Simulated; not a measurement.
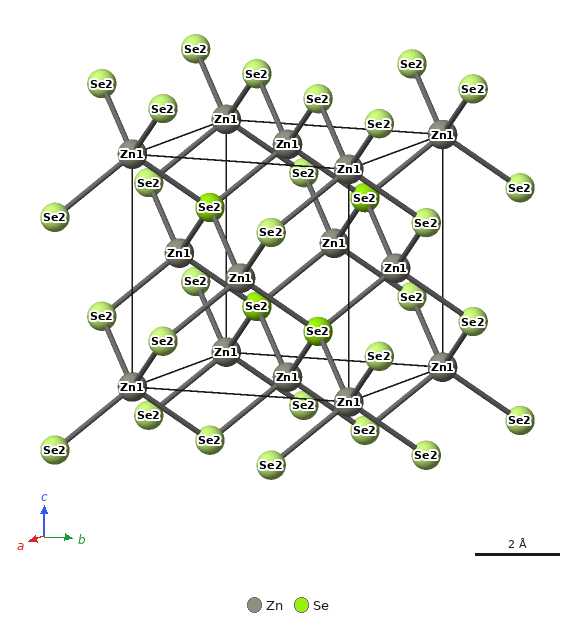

Fig. 1: The input geometry (ball-and-stick view of the cell 4 times as large as that of the calculation, set on its symmetry axes, seen slightly off an axis; neighbours outside the cell are drawn fainter; atoms are numbered from 1 in the order of the input). Near neighbours in the crystal (not all of them lie inside the picture): Zn has 4 Se at 2.45 Å; Se has 4 Zn at 2.45 Å.

# Geometry relaxation, with input and output: ZnSe

- system: ZnSe (2 atoms in the cell)
- method: DFT PBE, scalar-relativistic, plane waves, PAW, no spin polarisation

The structure derives from a Materials Project entry. Figures and captions count atoms from 1; the log counts them from 0 in places.

## Log
```
Engine: dft, x86_64-unknown-linux-gnu
Pseudopotentials: kind: paw
Pseudopotential: Zn, paw, valence charge 12, recommended cutoff 420 eV (normal), Zn.paw
Pseudopotential: Se, paw, valence charge 16, recommended cutoff 420 eV (normal), Se.paw
Functional definition: PBE
  parameter kappa = 0.804
  parameter beta = 0.06672455060314922
  exchange = pbe_x(kappa = kappa, mu = beta*pi^2/3)
  correlation = pbe_c(beta = beta)
Crystal: 2 atoms, lattice volume = 45.448 Å³
Basis set: ecut = 420 eV, 893 PW (Γ), exchange–correlation on 54×54×54 points (8 copies of the dense FFT grid, shifted against one another)
Bands: 18, of which v1, the nominal top of the filled ones, is band 14 counted from 1 (13 counted from 0)
Symmetry: 24 space group operations
Space group: F-43m (ITA 216), of the structure as read, at distance tolerance 3.6e-5 Å
k-points: 29 of 512 (time reversal used)
Non-local potential: Zn, projectors of the file, l = 0: 2, l = 1: 2, l = 2: 3, l = 3: 1
Non-local potential: Se, projectors of the file, l = 0: 2, l = 1: 2, l = 2: 3, l = 3: 1
PAW form: soft (Blöchl's): semilocal exchange-correlation on the pseudo side does not see the compensation charge
PAW one-centre angular grid: Zn, 590 points (default); XC on 64 Gauss nodes
PAW one-centre angular grid: Se, 590 points (default); XC on 64 Gauss nodes
Initial density: superposition of atomic densities (neutral atoms: chi_scale 0, normalization atom), corrected by the library's trained network
Initial wavefunctions: pseudopotential atomic-orbital guess
Functional: x = pbe(κ = 0.804, μ = 0.2195149727645171), c = pbe(β = 0.06672455060314922)
SCF iter   1: F=—  HF=-8789.525557 eV  |F-HF|=—  |Δ(HF+E_count)|=         —  Δρ=7.89e-4  dr2=4.19e-4  ethr=1.77e-3  ⟨swp⟩=6.0  Hψ=2677  notcnv=0
preconditioner: auto → none  [insulator: Δε(μ)=1.286 eV  Ē_g=11.926 eV  σ=0.020 eV  W_gap=1.00  n_scr=14 (ndim 8)  ℏωp=23.4 eV  f_vac=0.121  D(μ)=0.00/eV (n_scr^D=0)  ε∞_Penn≈4.8]
SCF iter   2: F=—  HF=-8789.525353 eV  |F-HF|=—  |Δ(HF+E_count)|=   2.04e-4  Δρ=3.93e-4  dr2=3.69e-5  ethr=1.50e-6  ⟨swp⟩=2.1  Hψ=1255  notcnv=0
SCF iter   3: F=—  HF=-8789.525370 eV  |F-HF|=—  |Δ(HF+E_count)|=   1.68e-5  Δρ=1.69e-4  dr2=7.09e-6  ethr=1.32e-7  ⟨swp⟩=2.0  Hψ=826  notcnv=0
SCF iter   4: F=—  HF=-8789.525371 eV  |F-HF|=—  |Δ(HF+E_count)|=   1.48e-6  Δρ=7.65e-5  dr2=9.93e-7  ethr=2.53e-8  ⟨swp⟩=2.0  Hψ=754  notcnv=0
SCF iter   5: F=—  HF=-8789.525375 eV  |F-HF|=—  |Δ(HF+E_count)|=   3.57e-6  Δρ=1.67e-5  dr2=1.95e-7  ethr=3.55e-9  ⟨swp⟩=2.0  Hψ=928  notcnv=0
SCF iter   6: F=-8789.525375 eV  HF=-8789.525375 eV  |F-HF|=6.55e-9  |Δ(HF+E_count)|=   1.39e-8  Δρ=3.95e-6  dr2=5.95e-9  ethr=3.57e-10  ⟨swp⟩=9.0  Hψ=4081  notcnv=0
SCF 1 converged in 6 iterations: F = -8789.525375 eV  dr2 = 5.95e-9
  greatest PAW one-centre occupation: 1.000 electrons in one spin orbital (limit 2), on the Se atom at site 1 (counted from 0), in its partial waves of l = 2
relax step   1: F+E_penalty+E_count = -8789.52537487 eV  Δ(F+E_penalty+E_count) = +0.000e0 eV  max|allowed force component| = 1.249e-16 eV/Å  Δτ_max = 0.0000 Å  P = +2.199 GPa  Ω = 45.448 Å³  (6 SCF iters, dr2 threshold 1.00e-7 eV, accepted)
Crystal: 2 atoms, lattice volume = 46.654 Å³
Basis set: ecut = 420 eV, 941 PW (Γ), exchange–correlation on 54×54×54 points (8 copies of the dense FFT grid, shifted against one another)
Initial density: handed on by an earlier stage of this run
Initial wavefunctions: those handed on with the density
iter 1 solved again at ethr=1.36e-6 eV; its pass at ethr=3.10e-3 eV (dr2=3.80e-4 eV) is discarded
SCF iter   1: F=—  HF=-8789.535245 eV  |F-HF|=—  |Δ(HF+E_count)|=         —  Δρ=8.24e-4  dr2=3.95e-4  ethr=1.36e-6  ⟨swp⟩=2.1  Hψ=3270  notcnv=0
preconditioner: auto → none  [insulator: Δε(μ)=1.196 eV  Ē_g=11.782 eV  σ=0.020 eV  W_gap=1.00  n_scr=14 (ndim 8)  ℏωp=23.1 eV  f_vac=0.127  D(μ)=0.00/eV (n_scr^D=0)  ε∞_Penn≈4.8]
SCF iter   2: F=—  HF=-8789.535199 eV  |F-HF|=—  |Δ(HF+E_count)|=   4.57e-5  Δρ=5.58e-4  dr2=8.61e-5  ethr=1.36e-6  ⟨swp⟩=2.0  Hψ=803  notcnv=0
SCF iter   3: F=—  HF=-8789.535203 eV  |F-HF|=—  |Δ(HF+E_count)|=   4.19e-6  Δρ=1.97e-4  dr2=2.01e-5  ethr=3.08e-7  ⟨swp⟩=2.0  Hψ=754  notcnv=0
SCF iter   4: F=—  HF=-8789.535198 eV  |F-HF|=—  |Δ(HF+E_count)|=   5.44e-6  Δρ=7.38e-5  dr2=1.32e-6  ethr=7.17e-8  ⟨swp⟩=2.0  Hψ=759  notcnv=0
SCF iter   5: F=-8789.535198 eV  HF=-8789.535198 eV  |F-HF|=1.60e-8  |Δ(HF+E_count)|=   2.17e-7  Δρ=1.07e-5  dr2=6.35e-8  ethr=7.14e-10  ⟨swp⟩=10.0  Hψ=4480  notcnv=0
SCF 2 converged in 5 iterations: F = -8789.535198 eV  dr2 = 6.35e-8
relax step   2: F+E_penalty+E_count = -8789.53519794 eV  Δ(F+E_penalty+E_count) = -9.823e-3 eV  max|allowed force component| = 6.939e-17 eV/Å  Δτ_max = 0.0000 Å  P = +0.555 GPa  Ω = 46.654 Å³  energy of the carried Pulay correction = -4.026e-4 eV  (5 SCF iters, dr2 threshold 2.00e-7 eV, accepted)
Crystal: 2 atoms, lattice volume = 47.077 Å³
iter 1 solved again at ethr=2.06e-7 eV; its pass at ethr=3.10e-3 eV (dr2=5.78e-5 eV) is discarded
SCF iter   1: F=—  HF=-8789.535840 eV  |F-HF|=—  |Δ(HF+E_count)|=         —  Δρ=2.76e-4  dr2=4.63e-5  ethr=2.06e-7  ⟨swp⟩=2.3  Hψ=3172  notcnv=0
preconditioner: auto → none  [insulator: Δε(μ)=1.157 eV  Ē_g=11.746 eV  σ=0.020 eV  W_gap=1.00  n_scr=14 (ndim 8)  ℏωp=23.0 eV  f_vac=0.127  D(μ)=0.00/eV (n_scr^D=0)  ε∞_Penn≈4.8]
SCF iter   2: F=—  HF=-8789.535829 eV  |F-HF|=—  |Δ(HF+E_count)|=   1.10e-5  Δρ=1.96e-4  dr2=1.05e-5  ethr=1.65e-7  ⟨swp⟩=2.0  Hψ=745  notcnv=0
SCF iter   3: F=—  HF=-8789.535830 eV  |F-HF|=—  |Δ(HF+E_count)|=   9.47e-7  Δρ=6.47e-5  dr2=2.28e-6  ethr=3.74e-8  ⟨swp⟩=2.0  Hψ=754  notcnv=0
SCF iter   4: F=-8789.535830 eV  HF=-8789.535830 eV  |F-HF|=3.55e-8  |Δ(HF+E_count)|=   3.62e-7  Δρ=2.46e-5  dr2=1.47e-7  ethr=7.14e-10  ⟨swp⟩=6.6  Hψ=3522  notcnv=0
SCF 3 converged in 4 iterations: F = -8789.535830 eV  dr2 = 1.47e-7
relax step   3: F+E_penalty+E_count = -8789.53582994 eV  Δ(F+E_penalty+E_count) = -6.320e-4 eV  max|allowed force component| = 6.476e-17 eV/Å  Δτ_max = 0.0000 Å  P = +0.034 GPa  Ω = 47.077 Å³  energy of the carried Pulay correction = -5.410e-4 eV  (4 SCF iters, dr2 threshold 2.00e-7 eV, accepted)
Basis set: ecut = 420 eV, 941 PW (Γ), exchange–correlation on 60×60×60 points (8 copies of the dense FFT grid, shifted against one another)
Initial wavefunctions: pseudopotential atomic-orbital guess (no wavefunctions were taken with the density)
iter 1 solved again at ethr=1.15e-7 eV; its pass at ethr=3.10e-3 eV (dr2=3.23e-5 eV) is discarded
SCF iter   1: F=—  HF=-8789.528136 eV  |F-HF|=—  |Δ(HF+E_count)|=         —  Δρ=7.56e-4  dr2=1.11e-5  ethr=1.15e-7  ⟨swp⟩=2.8  Hψ=3821  notcnv=0
preconditioner: auto → none  [insulator: Δε(μ)=1.160 eV  Ē_g=11.755 eV  σ=0.020 eV  W_gap=1.00  n_scr=14 (ndim 8)  ℏωp=23.0 eV  f_vac=0.127  D(μ)=0.00/eV (n_scr^D=0)  ε∞_Penn≈4.8]
SCF iter   2: F=—  HF=-8789.534253 eV  |F-HF|=—  |Δ(HF+E_count)|=   6.12e-3  Δρ=3.77e-4  dr2=2.49e-6  ethr=3.95e-8  ⟨swp⟩=2.0  Hψ=877  notcnv=0
SCF iter   3: F=—  HF=-8789.535967 eV  |F-HF|=—  |Δ(HF+E_count)|=   1.71e-3  Δρ=1.65e-4  dr2=5.70e-7  ethr=8.88e-9  ⟨swp⟩=2.0  Hψ=807  notcnv=0
SCF iter   4: F=—  HF=-8789.536354 eV  |F-HF|=—  |Δ(HF+E_count)|=   3.87e-4  Δρ=2.27e-5  dr2=5.00e-8  ethr=2.04e-9  ⟨swp⟩=2.0  Hψ=781  notcnv=0
SCF iter   5: F=—  HF=-8789.536360 eV  |F-HF|=—  |Δ(HF+E_count)|=   6.40e-6  Δρ=7.27e-6  dr2=1.59e-8  ethr=1.78e-10  ⟨swp⟩=2.3  Hψ=891  notcnv=0
SCF iter   6: F=—  HF=-8789.536360 eV  |F-HF|=—  |Δ(HF+E_count)|=   2.47e-8  Δρ=2.02e-6  dr2=7.77e-10  ethr=5.68e-11  ⟨swp⟩=2.0  Hψ=754  notcnv=0
SCF iter   7: F=—  HF=-8789.536360 eV  |F-HF|=—  |Δ(HF+E_count)|=   2.96e-8  Δρ=3.33e-7  dr2=3.35e-11  ethr=2.77e-12  ⟨swp⟩=2.0  Hψ=780  notcnv=0
SCF iter   8: F=-8789.536360 eV  HF=-8789.536360 eV  |F-HF|=9.09e-12  |Δ(HF+E_count)|=   1.01e-9  Δρ=9.47e-8  dr2=8.26e-12  ethr=1.00e-12  ⟨swp⟩=5.2  Hψ=2211  notcnv=0
SCF 4 converged in 8 iterations: F = -8789.536360 eV  dr2 = 8.26e-12
relax step   4: F+E_penalty+E_count = -8789.53636023 eV  Δ(F+E_penalty+E_count) = -5.303e-4 eV  max|allowed force component| = 5.782e-17 eV/Å  Δτ_max = 0.0000 Å  P = +0.032 GPa  Ω = 47.077 Å³  stress off target by 3.23e-2 GPa  SCF on the basis re-selected at this cell (its energy is not comparable with the rows above)  (8 SCF iters)
```

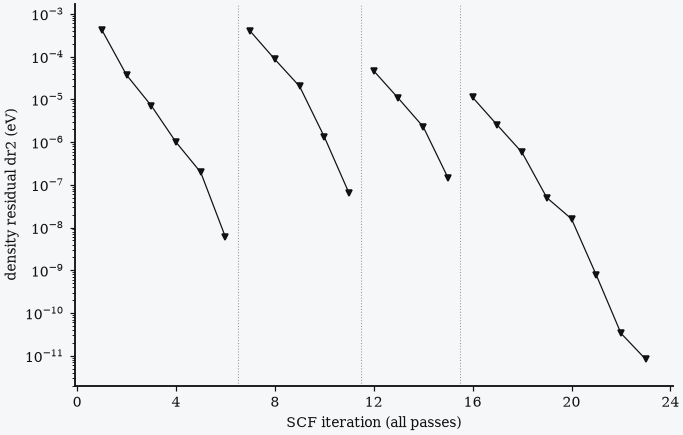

Fig. 2: Convergence of the self-consistent field: density residual dr2 against the SCF iteration. The dotted lines part the SCF passes of the relaxation: geometry steps, rejected trials and re-solves on a re-selected basis. The passes take 6, 5, 4 and 8 iterations.

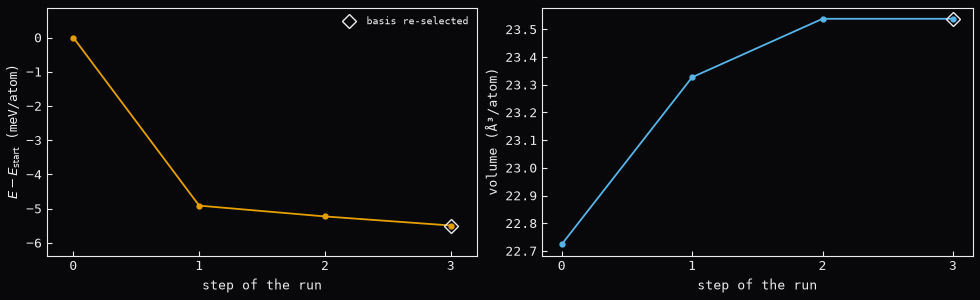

Fig. 3: Progress of the relaxation, step by step (the first geometry is step 0 here and step 1 in the log).

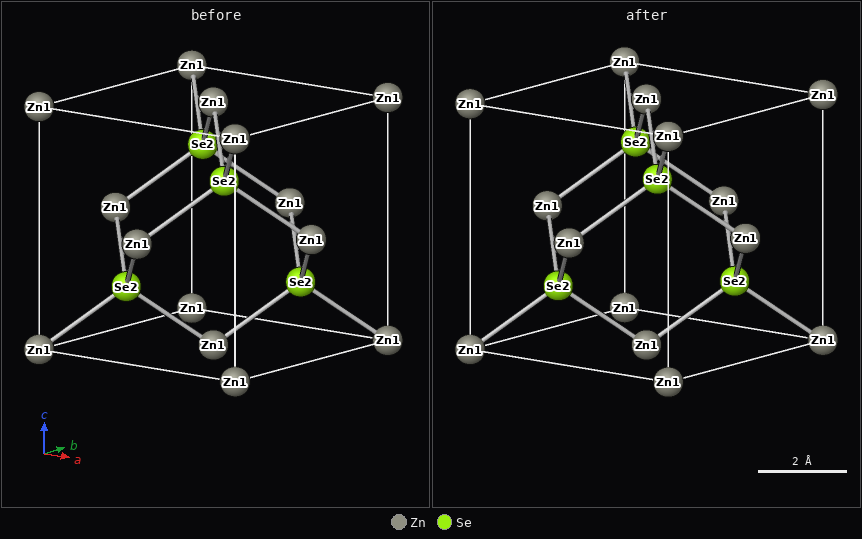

Fig. 4: Before (left) and after (right) the relaxation, at one scale (ball-and-stick view of the cell 4 times as large as that of the calculation, set on its symmetry axes, seen at an oblique angle). No atom moves by more than 0.005 Å relative to the cell. The drawn cell changes as follows: a = b = c 5.665 → 5.732 Å (+1.2 %); the volume changes by +3.6 %. Distances before and after: Zn1–Se2 2.453 → 2.482 Å. The space group stays F-43m (No. 216). Over 2 geometry steps the energy falls by 5.2 meV per atom. All forces vanish by symmetry, so only the cell relaxes. The pressure goes from 2.20 to 0.03 GPa. A last SCF at the same geometry on a re-selected plane-wave basis shifts the energy by −0.3 meV per atom. (Atoms are counted from 1 in the order of the input.)

```
basis re-selected at this cell: Δ(F+E_penalty+E_count) = -5.303e-4 eV, ΔP = -0.001 GPa vs the last step (what re-selecting the basis moved, of the pressure what is left beyond the Pulay correction that the steps carried, after the strain that the cell walked since its last selection, with what the two solves' SCF thresholds leave and, on support functions, any second-order correction that the steps lacked; it is no measure of the basis error at this ecutwfc). The dense FFT grid was sized anew with the basis: this SCF ran on 30×30×30 points, the steps before it on 27×27×27, so part of this shift can come from that change (see relax.cell in the input reference). This SCF's stress stands 3.23e-2 GPa from its target on what of the cell is left free (relax.cell.stress_tol is 5.00e-2 GPa) and its largest allowed force component is 5.78e-17 eV/Å (relax.f_tol is 5.00e-3 eV/Å): within both
SCF converged after 8 iterations
Free energy (F): -8789.536360 eV
Harris-Foulkes:  -8789.536360 eV  (|F-HF|=9.09e-12)
Internal energy: -8789.536360 eV  (E = F + TS)
E sigma→0 (E₀):  -8789.536360 eV
Fermi energy:    6.901388 eV
--- Per-component energies (eV) ---
  E_band       = -391.591470
  E_kinetic    = 249.347898
  E_local      = -4441.493325  (includes V_loc(G=0)·N_el)
  E_nonlocal   = 18.688271
  E_hartree    = 2055.207313
  E_xc         = -241.035452
  E_vxc        = -149.663509  (∫ρ·V_xc dr)
  E_paw        = -3739.765444  (= ΣΔE_a)
  E_vpaw       = -178.884663  (= ΣTr[D̂ρ^β])
  E_aug_tail   = -0.000935  (compensation charges beyond the density's cutoff)
  E_ewald      = -2690.484687
  E_smearing   = -0.000000  (= −TS)
  E_closure    = -0.000000  (closes the sum)
  Σ components = -8789.536360   (vs F -8789.536360, Δ=0.00e0)
--- Forces (eV/Å), atoms counted from 1 ---
  atom   1  Zn    -0.00000000     0.00000000     0.00000000
  atom   2  Se     0.00000000    -0.00000000    -0.00000000
  max |Σ_I F_I| component: 6.94e-17 eV/Å
--- Stress (GPa, compression-positive) ---
        0.032324       0.000000       0.000000
       -0.000000       0.032324       0.000000
       -0.000000       0.000000       0.032324
  P = ⅓ Tr σ = 0.0323 GPa (0.323 kbar)
--- Band table (eV; the first three rows and the last of 29) ---
  k-point 0: bands = ["-40.4589", "-40.4589", "-40.4589", "-40.4550", "-40.4550", "-6.7271", "-0.0995", "-0.0995", "-0.0995", "0.2415", "0.2415", "6.3239", "6.3239", "6.3239", "7.4785", "12.1430", "12.1430", "12.1430"]
  k-point 1: bands = ["-40.4589", "-40.4588", "-40.4588", "-40.4550", "-40.4550", "-6.6329", "-0.0907", "-0.0848", "-0.0848", "0.2403", "0.2403", "5.0283", "6.1814", "6.1814", "8.4732", "12.0592", "12.3854", "12.3854"]
  k-point 2: bands = ["-40.4588", "-40.4588", "-40.4588", "-40.4550", "-40.4550", "-6.3893", "-0.0526", "-0.0526", "-0.0324", "0.2417", "0.2417", "3.3646", "5.8752", "5.8752", "8.9829", "12.7531", "12.7531", "12.7942"]
  k-point 28: bands = ["-40.4588", "-40.4588", "-40.4586", "-40.4550", "-40.4549", "-5.7421", "0.0155", "0.0905", "0.2138", "0.2155", "0.5153", "1.8032", "3.6996", "3.8172", "11.7196", "11.8073", "13.2178", "14.0402"]
--- Relaxed structure (3 steps of the walk, 3 accepted, 1 SCFs on fresh bases) ---
  F+E_penalty+E_count = -8789.53636023 eV   max|allowed force component| = 5.782e-17 eV/Å   (the final SCF, on the basis selected at the relaxed cell)
  cell:  # Å, volume = 47.0765 Å³
    - [1.146458707401508e-33, 2.8658805876762825, 2.8658805876762825]
    - [2.8658805876762825, 7.235428286711737e-33, 2.8658805876762825]
    - [2.8658805876762825, 2.8658805876762825, 5.73229353700754e-33]
  atoms:
    - { symbol: Zn, position: [6.5233063472485236e-34, -6.86328322528102e-34, -6.50914064399717e-34] }
    - { symbol: Se, position: [0.75, 0.75, 0.75] }
```

## Trajectory as extended XYZ (Å, eV, eV/Å), 4 frames, from step=1 to step=4
```
2
Lattice="0.0000 2.8324 2.8324 2.8324 0.0000 2.8324 2.8324 2.8324 0.0000" Properties=species:S:1:pos:R:3:forces:R:3 step=1 energy=-8789.52537 pressure_GPa=2.20
Zn    0.0000    0.0000    0.0000    0.0000   0.0000   0.0000
Se    4.2487    4.2487    4.2487    0.0000   0.0000   0.0000
2
Lattice="0.0000 2.8573 2.8573 2.8573 0.0000 2.8573 2.8573 2.8573 0.0000" Properties=species:S:1:pos:R:3:forces:R:3 step=2 energy=-8789.53520 pressure_GPa=0.56
Zn    0.0000    0.0000    0.0000    0.0000   0.0000   0.0000
Se    4.2859    4.2859    4.2859    0.0000   0.0000   0.0000
2
Lattice="0.0000 2.8659 2.8659 2.8659 0.0000 2.8659 2.8659 2.8659 0.0000" Properties=species:S:1:pos:R:3:forces:R:3 step=3 energy=-8789.53583 pressure_GPa=0.03
Zn    0.0000    0.0000    0.0000    0.0000   0.0000   0.0000
Se    4.2988    4.2988    4.2988    0.0000   0.0000   0.0000
2
Lattice="0.0000 2.8659 2.8659 2.8659 0.0000 2.8659 2.8659 2.8659 0.0000" Properties=species:S:1:pos:R:3:forces:R:3 step=4 energy=-8789.53636 pressure_GPa=0.03
Zn    0.0000    0.0000    0.0000    0.0000   0.0000   0.0000
Se    4.2988    4.2988    4.2988    0.0000   0.0000   0.0000
```

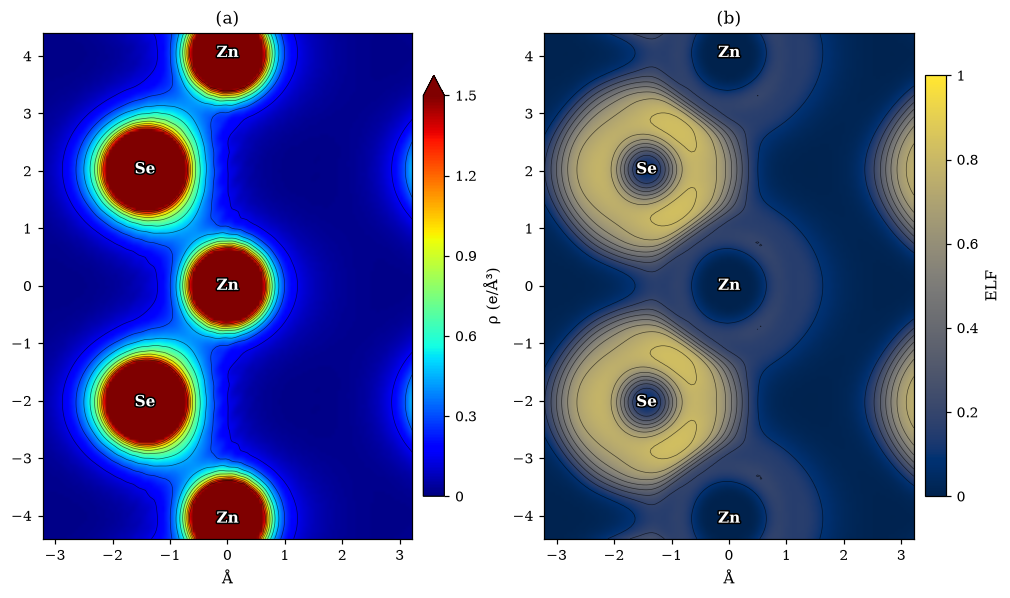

Fig. 5: (a) valence charge density (pseudo); (b) electron localisation function on the (110) plane of the conventional cell. Zn–Se (2.48 Å): ρ at the midpoint is about 0.44 e/Å³; the ELF is about 0.60 at the midpoint. Away from the nuclei the density in this plane falls to 0.01 e/Å³ at its lowest. The fields are those of the smooth PAW valence density.

The run was set up as follows.

## The input
```yaml
crystal:
  lattice:
    - [0.0, 2.8324425407, 2.8324425407]
    - [2.8324425407, 0.0, 2.8324425407]
    - [2.8324425407, 2.8324425407, 0.0]
  atoms:
    - { symbol: Zn, position: [0.0, 0.0, 0.0] }
    - { symbol: Se, position: [0.75, 0.75, 0.75] }
basis:
  ecutwfc: 420
kpoints:
  mp_grid: { grid: [8, 8, 8] }
hamiltonian:
  xc: pbe
scf:
  occupations: { method: gaussian, width: 0.02 }
output:
  forces: true
  stress: true
  eigenvalues: true
  write_density: true
  write_potential: true
  elf: true
  volumetric_format: npy
relax:
  adjacent_minimum: "off"
  f_tol: 0.005
  max_steps: 80
  cell: { stress_tol: 0.05 }
```

Run as:
```bash
dft run input.yaml --threads 4 --pin off --max-ram 10240MiB --backend cpu --events-out ev --progress --plain --runs-dir out
```

## Results in brief

- outcome: converged
- space group (tolerance 0.01 Å): F-43m (216)
- electrons treated: 28
- free energy: −8789.5364 eV
- Fermi energy: 6.901 eV
- gap on the k-point mesh: 1.15 eV
- pressure: 0.03 GPa
- final volume: 47.08 Å³
- largest force (length of the vector) at the end: under 0.001 eV/Å
- final cell: a = 4.053 Å, b = 4.053 Å, c = 4.053 Å, α = 60.00°, β = 60.00°, γ = 60.00°
- hardware: 4 threads of Intel Xeon (Sapphire Rapids), 32 GiB of memory available, shared host
- wall time: 6.2 s (CPU time 21 s)
- peak memory: 0.45 GiB
